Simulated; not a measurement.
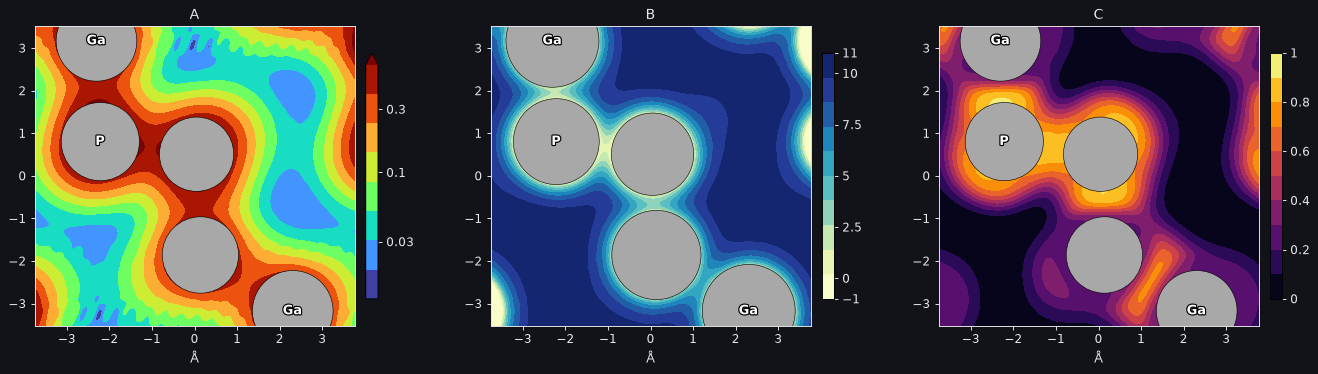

GaP: 3 fields on the (11̄0) plane of the conventional cell, with unlabelled colour scales. Grey discs cover the atomic cores.

Space group P-1; a structure from a database of computed crystals, not necessarily the ambient phase; changed on purpose from its base cell (mode 4 frozen in at -0.301 Å, equal normal strain along x, y and z +0.0125); not relaxed (largest force 0.5 eV/Å); computed pressure about −4 GPa in this cell; PAW files of the earlier set (soft_1).

Theory: DFT PBEsol, scalar-relativistic, plane waves, PAW.

Q: The panels show electron localisation function, electrostatic potential energy of an electron and valence pseudo-density in some order. Assign them.

A: Panel A: valence pseudo-density. Panel B: electrostatic potential energy of an electron (low next to the atoms, rising into the space between them). Panel C: electron localisation function. From the grid: Ga–P (2.37 Å): the density is about 0.55 e/Å³ at the midpoint; the ELF peaks at about 0.90 in the valence shell of P, 0.9 Å from its nucleus, and is about 0.75 at the midpoint.

Timing: the PBEsol single point behind this (4 atoms in its input) needed 1.7 min on one thread of Arm Neoverse N1, with a peak memory of 0.69 GiB. The command was `dft run input.yaml --threads 1 --pin off --max-ram 2048MiB --backend cpu --events-out ev --progress --plain --runs-dir out`. The host was shared, so the time is rough. The program was a development build.
